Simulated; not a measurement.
**Ge$_{2}$Sb$_{2}$Te$_{5}$: a failed or faulty run and its cure**

System: Ge$_{2}$Sb$_{2}$Te$_{5}$ (P-3m1, 9 atoms in the cell).
Method of run 1: DFT, PBE, plane waves, PAW.

The structure derives from a Materials Project entry. Text and figures count atoms from 1; the logs count them from 0 in places.

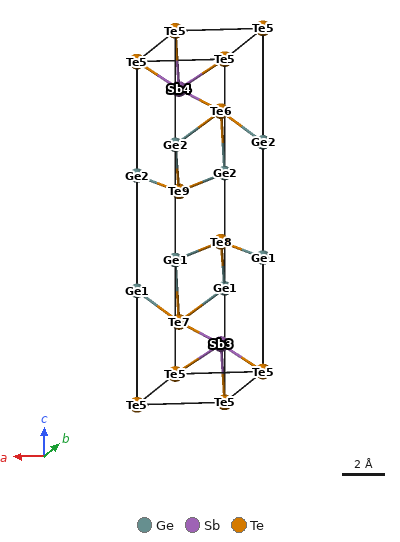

Figure 1. The input geometry (ball-and-stick view of the cell of the calculation, seen at an oblique angle; atoms are numbered from 1 in the order of the input). An atom can appear more than once, as a periodic image.

### Input, run 1
```yaml
crystal:
  lattice:
    - [4.2638280265, 0.0, 0.0]
    - [-2.1319140132, 3.6925833884, 0.0]
    - [0.0, 0.0, 18.065739791]
  atoms:
    - { symbol: Ge, position: [0.0, 0.0, 0.3320821766] }
    - { symbol: Ge, position: [0.0, 0.0, 0.6679178234] }
    - { symbol: Sb, position: [0.3333333333, 0.6666666667, 0.1122607374] }
    - { symbol: Sb, position: [0.6666666667, 0.3333333333, 0.8877392626] }
    - { symbol: Te, position: [0.0, 0.0, 0.0] }
    - { symbol: Te, position: [0.3333333333, 0.6666666667, 0.79107021] }
    - { symbol: Te, position: [0.6666666667, 0.3333333333, 0.20892979] }
    - { symbol: Te, position: [0.3333333333, 0.6666666667, 0.4104040163] }
    - { symbol: Te, position: [0.6666666667, 0.3333333333, 0.5895959837] }
basis:
  ecutwfc: 420
kpoints:
  mp_grid: { grid: [12, 12, 4] }
hamiltonian:
  xc: pbe
scf:
  occupations: { method: fermi_dirac, width: 0.3 }
  n_extra_bands: 0
  max_iter: 50
output:
  forces: true
  eigenvalues: true
  stress: true
```

Command:
```bash
dft run input.yaml --threads 2 --pin off --max-ram 5120MiB --backend cpu --events-out ev --progress --plain --runs-dir out
```

Hardware: 2 threads of AMD EPYC (Zen 3), 189 GiB of memory available, shared host.

### Output (run 1)
```
Error: inconsistent input (scf.n_extra_bands, scf.occupations.method): n_bands = 69 leaves no empty band above the 69 bands per channel that the deck's 138 electrons occupy, and the occupations search for the Fermi level (a smearing at a finite width, or tetrahedra): a level found among occupied bands alone can fill a metal as an insulator; raise scf.n_extra_bands until at least 70 bands are solved (omitted, it auto-derives to 91) (see scf.n_extra_bands in the input reference)
```

What should be changed in this input?

Answer. This input holds a deliberate fault: too few bands (`scf.n_extra_bands` and `scf.occupations`). Smearing needs empty bands above the Fermi level. The program refused the input: “inconsistent input (scf.n_extra_bands, scf.occupations.method): n_bands = 69 leaves no empty band above the 69 bands per channel that the deck's 138 electrons occupy, and the occupations search for the Fermi level (a smearing at a finite width, or tetrahedra): a level found among occupied bands alone can fill a metal as an insulator …”

A run of the same system that converges differs from this input as follows (lines with − go, lines with + come):
```diff
-  occupations: { method: fermi_dirac, width: 0.3 }
-  n_extra_bands: 0
-  max_iter: 50
+  occupations: { method: gaussian, width: 0.15 }
```

### Output, shortened to warnings, some set-up lines, iterations and results (run 2)
```
Basis set: ecut = 420 eV, 5563 PW (Γ), exchange–correlation on 60×60×250 points (8 copies of the dense FFT grid, shifted against one another)
Symmetry: 12 space group operations
k-points: 69 of 576
Initial density: superposition of atomic densities (neutral atoms: chi_scale 0, normalization atom), corrected by the library's trained network
[...]
SCF iter   1: F=—  HF=-56459.580446 eV  |F-HF|=—  |Δ(HF+E_count)|=         —  Δρ=2.22e-3  dr2=1.19e-1  ethr=1.77e-3  ⟨swp⟩=7.3  Hψ=22508  notcnv=0
SCF iter   2: F=—  HF=-56459.621140 eV  |F-HF|=—  |Δ(HF+E_count)|=   4.07e-2  Δρ=3.51e-3  dr2=8.55e-1  ethr=8.61e-5  ⟨swp⟩=3.0  Hψ=12781  notcnv=0  defer=226
SCF iter   3: F=—  HF=-56459.567725 eV  |F-HF|=—  |Δ(HF+E_count)|=   5.34e-2  Δρ=1.13e-3  dr2=4.89e-2  ethr=8.61e-5  ⟨swp⟩=2.0  Hψ=6879  notcnv=0  defer=226
SCF iter   4: F=—  HF=-56459.563923 eV  |F-HF|=—  |Δ(HF+E_count)|=   3.80e-3  Δρ=2.86e-4  dr2=9.21e-4  ethr=3.54e-5  ⟨swp⟩=1.0  Hψ=6624  notcnv=0  defer=1
SCF iter   5: F=—  HF=-56459.563880 eV  |F-HF|=—  |Δ(HF+E_count)|=   4.26e-5  Δρ=1.49e-4  dr2=7.16e-4  ethr=6.67e-7  ⟨swp⟩=2.1  Hψ=8399  notcnv=0  defer=1
SCF iter   6: F=—  HF=-56459.563823 eV  |F-HF|=—  |Δ(HF+E_count)|=   5.71e-5  Δρ=6.32e-5  dr2=3.13e-5  ethr=5.19e-7  ⟨swp⟩=2.0  Hψ=6111  notcnv=0  defer=1
SCF iter   7: F=—  HF=-56459.563576 eV  |F-HF|=—  |Δ(HF+E_count)|=   2.47e-4  Δρ=2.65e-5  dr2=4.17e-6  ethr=2.27e-8  ⟨swp⟩=2.0  Hψ=6486  notcnv=0  defer=1
SCF iter   8: F=—  HF=-56459.563576 eV  |F-HF|=—  |Δ(HF+E_count)|=   1.27e-7  Δρ=7.95e-6  dr2=3.48e-7  ethr=3.02e-9  ⟨swp⟩=2.3  Hψ=7888  notcnv=0  defer=1
SCF iter   9: F=-56459.563576 eV  HF=-56459.563576 eV  |F-HF|=2.04e-9  |Δ(HF+E_count)|=   4.86e-8  Δρ=1.62e-6  dr2=8.09e-9  ethr=7.25e-11  ⟨swp⟩=11.3  Hψ=28146  notcnv=0
SCF 1 converged in 9 iterations: F = -56459.563576 eV  dr2 = 8.09e-9
SCF converged after 9 iterations
Free energy (F): -56459.563576 eV
Harris-Foulkes:  -56459.563576 eV  (|F-HF|=2.04e-9)
Internal energy: -56459.554605 eV  (E = F + TS)
E sigma→0 (E₀):  -56459.559090 eV
Entropy (-TS):   -0.008971 eV (-0.997 meV/atom)
Fermi energy:    8.773496 eV
--- Per-component energies (eV) ---
  E_band       = -2012.650250
  E_kinetic    = 1529.855359
  E_local      = -15046.925250  (includes V_loc(G=0)·N_el)
  E_nonlocal   = -0.605164
  E_hartree    = 7917.638171
  E_xc         = -1046.601919
  E_vxc        = -837.853779  (∫ρ·V_xc dr)
  E_paw        = -36489.967404  (= ΣΔE_a)
  E_vpaw       = -3492.398807  (= ΣTr[D̂ρ^β])
  E_aug_tail   = -0.000329  (compensation charges beyond the density's cutoff)
  E_ewald      = -13322.948068
  E_smearing   = -0.008971  (= −TS)
  E_closure    = 0.000000  (closes the sum)
  Σ components = -56459.563576   (vs F -56459.563576, Δ=0.00e0)
--- Forces (eV/Å), atoms counted from 1 ---
  atom   1  Ge     0.00000000     0.00000000     0.00138926
  atom   2  Ge    -0.00000000    -0.00000000    -0.00138926
  atom   3  Sb     0.00000000    -0.00000000    -0.00353991
  atom   4  Sb    -0.00000000     0.00000000     0.00353991
  atom   5  Te    -0.00000000    -0.00000000     0.00000000
  atom   6  Te     0.00000000    -0.00000000    -0.00029623
  atom   7  Te    -0.00000000     0.00000000     0.00029623
  atom   8  Te    -0.00000000     0.00000000    -0.00006119
  atom   9  Te     0.00000000    -0.00000000     0.00006119
  max |Σ_I F_I| component: 1.16e-17 eV/Å
--- Stress (GPa, compression-positive) ---
        0.003542       0.000000       0.000000
        0.000000       0.003542       0.000000
        0.000000       0.000000      -0.001931
  P = ⅓ Tr σ = 0.0017 GPa (0.017 kbar)
```

### The two runs side by side

| quantity | run 1 | run 2 |
| --- | --- | --- |
| outcome | refused | converged |
| free energy per atom (eV) | – | −6273.2848 |
| gap on the mesh (eV) | – | 0.00 |
| pressure (GPa) | – | 0.00 |
| volume per atom (Å³) | – | 31.60 |
| largest force (eV/Å) | – | 0.004 |
| SCF iterations | – | 9 |
| irreducible k-points | – | 69 |
| plane waves at Γ | – | 5563 |
